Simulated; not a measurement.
# CrB2 (P6/mmm): further runs

One crystal, CrB2, is run at these levels: PBE; tasks: single point.

Program: an electronic-structure code. These are calculated values, not measurements. Logs are shortened: lines on timing, memory, paths and dates and some standing lists are left out, and cuts for length are marked.

**1. Starting point**

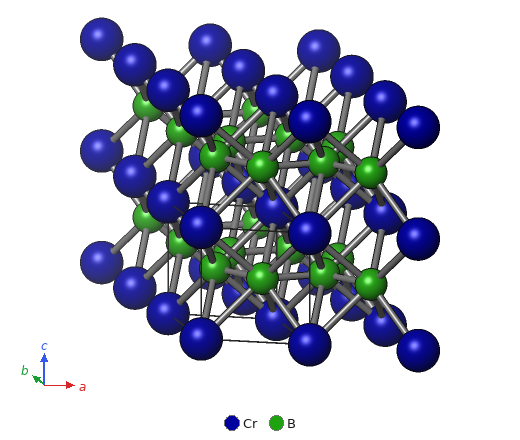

The structure, seen slightly off an axis (chromium blue, boron green).

**2. Single point, PBE, collinear spin, ferromagnetic start**

input.yaml reads:

```yaml
crystal:
  lattice:
    - [2.97, 0.0, 0.0]
    - [-1.485, 2.5720954492, 0.0]
    - [0.0, 0.0, 3.07]
  atoms:
    - { symbol: Cr, position: [0.0, 0.0, 0.0], spin: 3.0 }
    - { symbol: B, position: [0.6666666667, 0.3333333333, 0.5] }
    - { symbol: B, position: [0.3333333333, 0.6666666667, 0.5] }
hamiltonian:
  xc: pbe
  pseudopotentials: { kind: paw }
magnetization:
  spin_polarized: true
kpoints:
  mp_grid: { grid: [10, 10, 9] }
scf:
  occupations: { method: gaussian, width: 0.029 }
output:
  forces: true
  stress: true
  eigenvalues: true
```

Potentials or basis: built-in PAW.

Launch:

```
> dft run input.yaml --threads 2 --pin off --max-ram 5632MiB --backend cpu --events-out ev --progress --plain --runs-dir out
```

The program printed:

```text
Warning: RAYON_NUM_THREADS=2 ignored (pool sized by the plan → 2); use --threads N
Engine: dft, x86_64-unknown-linux-gnu
Pseudopotentials: kind: paw
Pseudopotential: Cr, paw, valence charge 14, recommended cutoff 420 eV (normal), Cr.paw
Pseudopotential: B, paw, valence charge 3, recommended cutoff 420 eV (normal), B.paw
Functional definition: PBE
  parameter kappa = 0.804
  parameter beta = 0.06672455060314922
  exchange = pbe_x(kappa = kappa, mu = beta*pi^2/3)
  correlation = pbe_c(beta = beta)
Crystal: 3 atoms, lattice volume = 23.452 Å³
Basis set: ecut = 420 eV, 443 PW (Γ), exchange–correlation on 40×40×48 points (8 copies of the dense FFT grid, shifted against one another)
Bands: 16, of which v1, the nominal top of the filled ones, is band 10 counted from 1 (9 counted from 0)
Symmetry: 24 space group operations
Space group: P6/mmm (ITA 191), of the structure as read, at distance tolerance 2.9e-5 Å
Magnetic group: BNS 191.233 (UNI 1463), of the structure as read, at distance tolerance 2.9e-5 Å
k-points: 70 of 900
Non-local potential: Cr, projectors of the file, l = 0: 3, l = 1: 2, l = 2: 3, l = 3: 1
Non-local potential: B, projectors of the file, l = 0: 2, l = 1: 2, l = 2: 1
PAW form: soft (Blöchl's): semilocal exchange-correlation on the pseudo side does not see the compensation charge
PAW one-centre angular grid: Cr, 590 points (default); XC on 64 Gauss nodes
PAW one-centre angular grid: B, 110 points (default); XC on 64 Gauss nodes
Initial density: superposition of atomic densities (chi_scale 0.1, normalization cell)
Starting moments: Σ|m| = 3 μB on 1 of 3 sites
Initial wavefunctions: pseudopotential atomic-orbital guess
Functional: x = pbe(κ = 0.804, μ = 0.2195149727645171), c = pbe(β = 0.06672455060314922)
SCF iter   1: F=—  HF=-3696.306106 eV  |F-HF|=—  |Δ(HF+E_count)|=         —  Δρ=2.58e-1 (↑2.58e-1 ↓6.47e-2)  dr2=2.14e1  dr2_m=3.86e0  M=0.577 μB ∫|m|=0.597 μB  β_m=0.30  ethr=3.10e-3  ⟨swp⟩=4.3  Hψ=9774  notcnv=0
Mixer restart at iter 1: flushing history
preconditioner: auto → none  [metal: Δε(μ)=0.013 eV  Ē_g=10.916 eV  σ=0.029 eV  W_gap=0.23  n_scr=8 (ndim 8)  ℏωp=26.6 eV  f_vac=0.000  D(μ)=1.80/eV (n_scr^D=20)  sad-step TF]
SCF iter   2: F=—  HF=-3692.207076 eV  |F-HF|=—  |Δ(HF+E_count)|=    4.10e0  Δρ=1.23e-1 (↑1.23e-1 ↓4.49e-2)  dr2=5.78e0  dr2_m=1.01e0  M=0.931 μB ∫|m|=0.952 μB  β_m=0.43  ethr=3.10e-3  ⟨swp⟩=3.0  Hψ=5884  notcnv=0  defer=179
SCF iter   3: F=—  HF=-3690.209604 eV  |F-HF|=—  |Δ(HF+E_count)|=    2.00e0  Δρ=3.11e-2 (↑3.11e-2 ↓1.43e-2)  dr2=1.65e-1  dr2_m=3.33e-2  M=1.358 μB ∫|m|=1.453 μB  β_m=0.54  ethr=3.10e-3  ⟨swp⟩=3.0  Hψ=5072  notcnv=0  defer=180
SCF iter   4: F=—  HF=-3690.498640 eV  |F-HF|=—  |Δ(HF+E_count)|=   2.89e-1  Δρ=8.65e-3 (↑8.65e-3 ↓7.76e-3)  dr2=3.50e-2  dr2_m=4.05e-3  M=1.328 μB ∫|m|=1.431 μB  β_m=0.67  ethr=8.25e-4  ⟨swp⟩=2.1  Hψ=5274  notcnv=0  defer=194
SCF iter   5: F=—  HF=-3690.582326 eV  |F-HF|=—  |Δ(HF+E_count)|=   8.37e-2  Δρ=3.39e-3 (↑2.36e-3 ↓3.39e-3)  dr2=1.67e-3  dr2_m=1.45e-3  M=1.300 μB ∫|m|=1.399 μB  β_m=0.83  ethr=1.75e-4  ⟨swp⟩=2.3  Hψ=4096  notcnv=0  defer=193
SCF iter   6: F=—  HF=-3690.590580 eV  |F-HF|=—  |Δ(HF+E_count)|=   8.25e-3  Δρ=1.07e-3 (↑9.98e-4 ↓1.07e-3)  dr2=9.68e-6  dr2_m=2.29e-4  M=1.283 μB ∫|m|=1.377 μB  β_m=0.83  ethr=8.34e-6  ⟨swp⟩=2.2  Hψ=4645  notcnv=0  defer=190
SCF iter   7: F=—  HF=-3690.590629 eV  |F-HF|=—  |Δ(HF+E_count)|=   4.91e-5  Δρ=1.12e-3 (↑1.12e-3 ↓2.90e-4)  dr2=1.92e-4  dr2_m=1.03e-4  M=1.277 μB ∫|m|=1.369 μB  β_m=0.92  ethr=4.84e-8  ⟨swp⟩=2.3  Hψ=3851  notcnv=0  defer=188
SCF iter   8: F=—  HF=-3690.590593 eV  |F-HF|=—  |Δ(HF+E_count)|=   3.61e-5  Δρ=1.74e-4 (↑7.30e-5 ↓1.74e-4)  dr2=6.65e-6  dr2_m=1.99e-6  M=1.277 μB ∫|m|=1.369 μB  β_m=0.86  ethr=4.84e-8  ⟨swp⟩=2.1  Hψ=3696  notcnv=0  defer=188
SCF iter   9: F=—  HF=-3690.590591 eV  |F-HF|=—  |Δ(HF+E_count)|=   2.30e-6  Δρ=7.47e-5 (↑4.06e-5 ↓7.47e-5)  dr2=4.63e-7  dr2_m=6.57e-7  M=1.276 μB ∫|m|=1.367 μB  β_m=0.93  ethr=3.32e-8  ⟨swp⟩=1.6  Hψ=2482  notcnv=0  defer=188
SCF iter  10: F=—  HF=-3690.590591 eV  |F-HF|=—  |Δ(HF+E_count)|=   2.03e-8  Δρ=1.69e-5 (↑1.09e-5 ↓1.69e-5)  dr2=2.46e-8  dr2_m=3.62e-8  M=1.276 μB ∫|m|=1.366 μB  β_m=0.80  ethr=2.32e-9  ⟨swp⟩=1.5  Hψ=2727  notcnv=0  defer=188
SCF iter  11: F=-3690.590591 eV  HF=-3690.590591 eV  |F-HF|=2.55e-9  |Δ(HF+E_count)|=   7.86e-9  Δρ=3.70e-6 (↑3.70e-6 ↓9.12e-7)  dr2=3.01e-9  dr2_m=9.37e-10  M=1.276 μB ∫|m|=1.367 μB  ethr=1.23e-10  ⟨swp⟩=6.0  Hψ=9712  notcnv=0
SCF 1 converged in 11 iterations: F = -3690.590591 eV  dr2 = 3.01e-9
SCF converged after 11 iterations
Magnetization: 1.2760 μB (10.6380 up, 9.3620 down)
Absolute magnetization: 1.3666 μB (∫|ρ↑−ρ↓|, with the PAW one-centre terms)
Spin contamination: 0.0173 ħ² per cell (⟨S²⟩ above its minimum at these occupations)
Per-site moments (μB) at R_I (Å): [(1.2071221836718944, 0.9493349419585858), (-0.012675221222181676, 0.7073262485354702), (-0.012675221222181614, 0.7073262485354702)]
Free energy (F): -3690.590591 eV
Harris-Foulkes:  -3690.590591 eV  (|F-HF|=2.55e-9)
Internal energy: -3690.589866 eV  (E = F + TS)
E sigma→0 (E₀):  -3690.590228 eV
Entropy (-TS):   -0.000725 eV (-0.242 meV/atom)
Fermi energy:    16.490395 eV
--- Per-component energies (eV) ---
  E_band       = -138.806231
  E_kinetic    = 445.358537
  E_local      = -1464.208624  (includes V_loc(G=0)·N_el)
  E_nonlocal   = 102.182998
  E_hartree    = 640.458634
  E_xc         = -205.745189
  E_vxc        = -256.885889  (∫ρ·V_xc dr)
  E_paw        = -1353.282893  (= ΣΔE_a)
  E_vpaw       = -246.168503  (= ΣTr[D̂ρ^β])
  E_aug_tail   = 0.000403  (compensation charges beyond the density's cutoff)
  E_ewald      = -1855.353730
  E_smearing   = -0.000725  (= −TS)
  E_closure    = 0.000000  (closes the sum)
  Σ components = -3690.590591   (vs F -3690.590591, Δ=0.00e0)
--- Forces (eV/Å), atoms counted from 1 ---
  atom   1  Cr    -0.00000000     0.00000000     0.00000000
  atom   2  B      0.00000000     0.00000000     0.00000000
  atom   3  B      0.00000000     0.00000000    -0.00000000
  max |Σ_I F_I| component: 5.55e-17 eV/Å
--- Stress (GPa, compression-positive) ---
       -3.206997       0.000000      -0.000000
        0.000000      -3.206997      -0.000000
       -0.000000      -0.000000      -6.329744
  P = ⅓ Tr σ = -4.2479 GPa (-42.479 kbar)
--- Band table (eV; the first three rows and the last of 140) ---
  k-point 0 ↑: bands = ["-56.1632", "-27.5886", "-27.4223", "-27.4223", "1.7370", "12.6335", "12.6335", "12.7464", "13.6939", "16.0284", "16.0284", "18.5451", "18.5451", "21.7214", "21.7214", "23.7248"]
  k-point 1 ↑: bands = ["-56.1624", "-27.5999", "-27.4213", "-27.4213", "1.9067", "11.7988", "12.7677", "12.7677", "14.2683", "15.7768", "15.7768", "18.3081", "18.3081", "22.1912", "22.1912", "23.6359"]
  k-point 2 ↑: bands = ["-56.1603", "-27.6284", "-27.4189", "-27.4189", "2.3919", "10.2707", "13.1620", "13.1620", "14.9172", "15.2493", "15.2493", "17.6588", "17.6588", "23.3328", "23.3328", "23.4300"]
  k-point 69 ↓: bands = ["-54.7618", "-26.2771", "-26.2439", "-26.1598", "6.8356", "7.8637", "9.8147", "12.1019", "12.5593", "18.0996", "18.7052", "19.0618", "19.5114", "20.0949", "22.5586", "27.3178"]
```

Run time: 2.1 s. Hardware: 2 threads of Intel Xeon Platinum 8488C (Sapphire Rapids), shared host; peak memory 0.39 GiB.

What came out:

```yaml
Free_energy: -3690.5906 eV
Pressure: -4.2 GPa
Band_gap_on_the_k_mesh: none (metal or under the smearing width)
Net_moment: 1.28 μB per cell
Absolute_moment: 1.37 μB per cell
Site_moments: Cr +1.21; B -0.01 μB
```

**3. Single point, PBE, collinear spin, ferromagnetic start**

Edit input.yaml of step 2 so:

```diff
@@ -17,3 +17,3 @@
 scf:
-  occupations: { method: gaussian, width: 0.029 }
+  occupations: { method: gaussian, width: 0.03 }
 output:
@@ -22 +22,5 @@
   eigenvalues: true
+  write_density: true
+  write_potential: true
+  elf: true
+  volumetric_format: npy
```

Potentials or basis: built-in PAW.

Launch:

```
> dft run input.yaml --threads 2 --pin off --max-ram 5632MiB --backend cpu --events-out ev --progress --plain --runs-dir out
```

The program printed:

```text
Warning: RAYON_NUM_THREADS=2 ignored (pool sized by the plan → 2); use --threads N
[... 9 set-up lines as earlier in the session ...]
Crystal: 3 atoms, lattice volume = 23.452 Å³
Basis set: ecut = 420 eV, 443 PW (Γ), exchange–correlation on 40×40×48 points (8 copies of the dense FFT grid, shifted against one another)
Bands: 16, of which v1, the nominal top of the filled ones, is band 10 counted from 1 (9 counted from 0)
[... 2 set-up lines as earlier in the session ...]
Magnetic group: BNS 191.233 (UNI 1463), of the structure as read, at distance tolerance 2.9e-5 Å
k-points: 70 of 900
[... 6 set-up lines as earlier in the session ...]
Starting moments: Σ|m| = 3 μB on 1 of 3 sites
[... 2 set-up lines as earlier in the session ...]
[... 18 lines left out ...]
Spin contamination: 0.0173 ħ² per cell (⟨S²⟩ above its minimum at these occupations)
Per-site moments (μB) at R_I (Å): [(1.2070208949925592, 0.9493349419585858), (-0.012672730847785255, 0.7073262485354702), (-0.012672730847785217, 0.7073262485354702)]
Free energy (F): -3690.590616 eV
Harris-Foulkes:  -3690.590616 eV  (|F-HF|=8.83e-10)
Internal energy: -3690.589837 eV  (E = F + TS)
E sigma→0 (E₀):  -3690.590227 eV
Entropy (-TS):   -0.000779 eV (-0.260 meV/atom)
Fermi energy:    16.490209 eV
--- Per-component energies (eV) ---
  E_band       = -138.805908
  E_kinetic    = 445.358593
  E_local      = -1464.207989  (includes V_loc(G=0)·N_el)
  E_nonlocal   = 102.182822
  E_hartree    = 640.458060
  E_xc         = -205.745222
  E_vxc        = -256.885931  (∫ρ·V_xc dr)
  E_paw        = -1353.282774  (= ΣΔE_a)
  E_vpaw       = -246.168461  (= ΣTr[D̂ρ^β])
  E_aug_tail   = 0.000403  (compensation charges beyond the density's cutoff)
  E_ewald      = -1855.353730
  E_smearing   = -0.000779  (= −TS)
  E_closure    = -0.000000  (closes the sum)
  Σ components = -3690.590616   (vs F -3690.590616, Δ=0.00e0)
--- Forces (eV/Å), atoms counted from 1 ---
  atom   1  Cr    -0.00000000     0.00000000     0.00000000
  atom   2  B      0.00000000     0.00000000     0.00000000
  atom   3  B      0.00000000     0.00000000    -0.00000000
  max |Σ_I F_I| component: 1.48e-16 eV/Å
--- Stress (GPa, compression-positive) ---
       -3.208724       0.000000      -0.000000
        0.000000      -3.208724      -0.000000
       -0.000000      -0.000000      -6.326908
  P = ⅓ Tr σ = -4.2481 GPa (-42.481 kbar)
--- Band table (eV; the first three rows and the last of 140) ---
  k-point 0 ↑: bands = ["-56.1631", "-27.5883", "-27.4223", "-27.4223", "1.7370", "12.6335", "12.6335", "12.7465", "13.6939", "16.0285", "16.0285", "18.5451", "18.5451", "21.7214", "21.7214", "23.7248"]
  k-point 1 ↑: bands = ["-56.1623", "-27.5996", "-27.4214", "-27.4214", "1.9067", "11.7989", "12.7677", "12.7677", "14.2683", "15.7770", "15.7770", "18.3081", "18.3081", "22.1913", "22.1913", "23.6359"]
  k-point 2 ↑: bands = ["-56.1602", "-27.6282", "-27.4189", "-27.4189", "2.3919", "10.2707", "13.1620", "13.1620", "14.9173", "15.2495", "15.2495", "17.6587", "17.6587", "23.3328", "23.3328", "23.4300"]
  k-point 69 ↓: bands = ["-54.7618", "-26.2771", "-26.2439", "-26.1599", "6.8357", "7.8637", "9.8147", "12.1019", "12.5593", "18.0996", "18.7052", "19.0617", "19.5113", "20.0949", "22.5586", "27.3178"]
```

Run time: 2.3 s. Hardware: 2 threads of Intel Xeon Platinum 8488C (Sapphire Rapids), shared host; peak memory 0.4 GiB.

What came out:

```
Free energy            : -3690.5906 eV
Pressure               : -4.2 GPa
Band gap on the k mesh : none (metal or under the smearing width)
Net moment             : 1.28 μB per cell
Absolute moment        : 1.37 μB per cell
Site moments           : Cr +1.21; B -0.01 μB
```

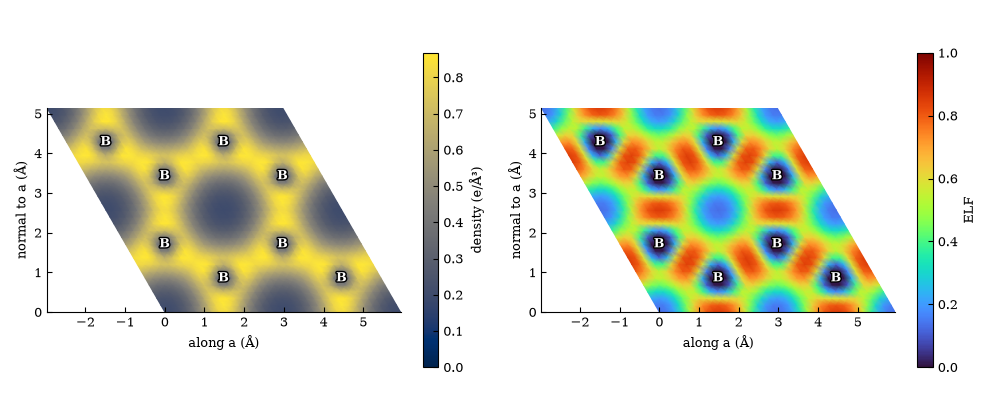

Density (left) and ELF (right) in the ab plane at z = 0.500 (fractional), which holds B. Only atoms in the plane are labelled. Both are smooth PAW fields of the valence electrons: close to the nuclei they are not physical.

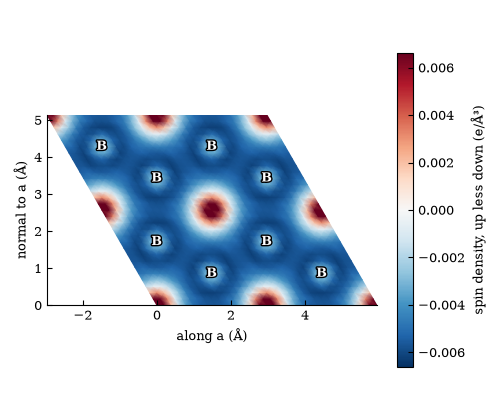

Spin density in the ab plane at z = 0.500 (fractional), which holds B.

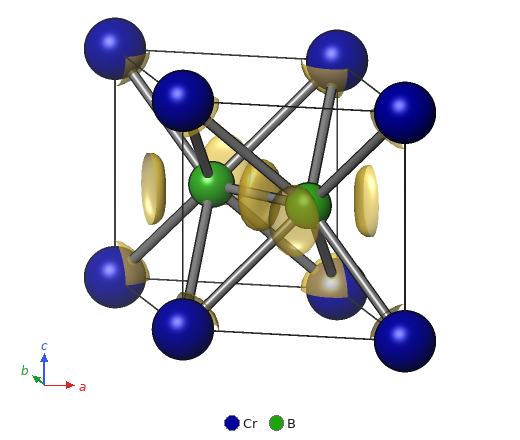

Surface of ELF = 0.79, just under the lower of the main maxima, in one cell; it is cut at the cell's faces.

Maxima of ELF: 0.85 on the B–B line, 0.9 Å from B.
